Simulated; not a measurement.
```
CELL_PARAMETERS angstrom
6.14816 0.00000 -0.00001
0.00000 5.92937 0.00000
-2.16256 0.00000 22.16129
ATOMIC_POSITIONS crystal
Pb 0.22770 0.50000 0.93657
Pb 0.72770 0.00000 0.93657
Pb 0.27230 0.00000 0.06343
Pb 0.77230 0.50000 0.06343
S 0.23033 0.99990 0.94408
S 0.73033 0.49990 0.94408
S 0.26967 0.49990 0.05592
S 0.76967 0.99990 0.05592
```

Space group C2/m (the run itself found C2); a cell that goes back to a database of computed crystals (as listed there, or changed since), not necessarily the ambient phase; started from the database structure prototype, which need not be the ambient phase; changed on purpose from its base cell (uniaxial x strain +3.7%).

The calculation used DFT, HSE06, plane waves, PAW.

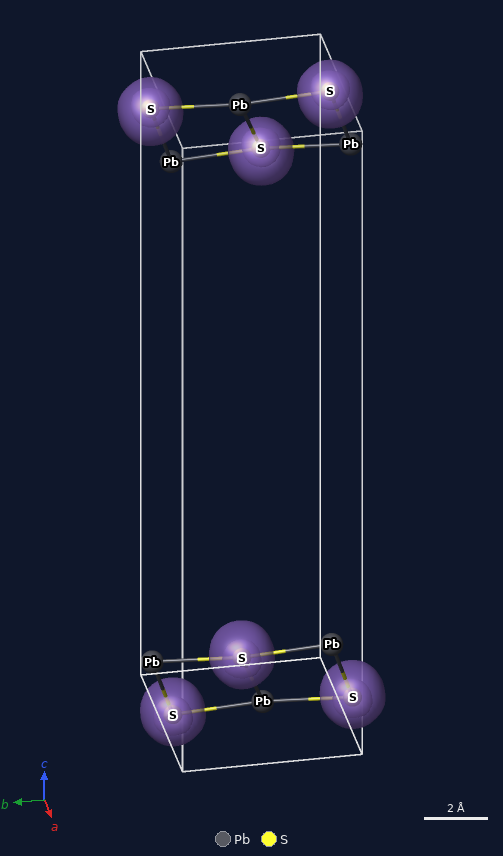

PbS. Isosurface of the ELF at 0.8 (purple), seen at an oblique angle. Only the valence region is drawn (cores and ρ < 0.01 e/Å³ removed). Sticks mark near contacts.

Core electrons are frozen (PAW), and the valence fields are smoothed inside the atomic spheres.

Describe the localisation domains.

The surface consists of four regions wrapped around S (the valence shell of each), counted in one cell of 8 atoms. Any copies at cell faces, edges or corners count once. Profiles from the grid: Pb–S (2.64 Å): the ELF peaks at about 0.85 in the valence shell of S, 0.9 Å from its nucleus, and drops to about 0.25 between the two atoms. Pb–S (2.97 Å): the ELF peaks at about 0.85 in the valence shell of S, 0.9 Å from its nucleus, and drops to about 0.20 between the two atoms.

Run time: the HSE06 single point behind this (4 atoms in its input) took 5.3 min on 4 threads of Arm Neoverse V2, with a peak memory of 2.8 GiB. The command was `dft run input.yaml --threads 4 --pin off --max-ram 4608MiB --backend cpu --events-out ev --progress --plain --runs-dir out`. The host was shared, so the time is rough. The program was a development build.
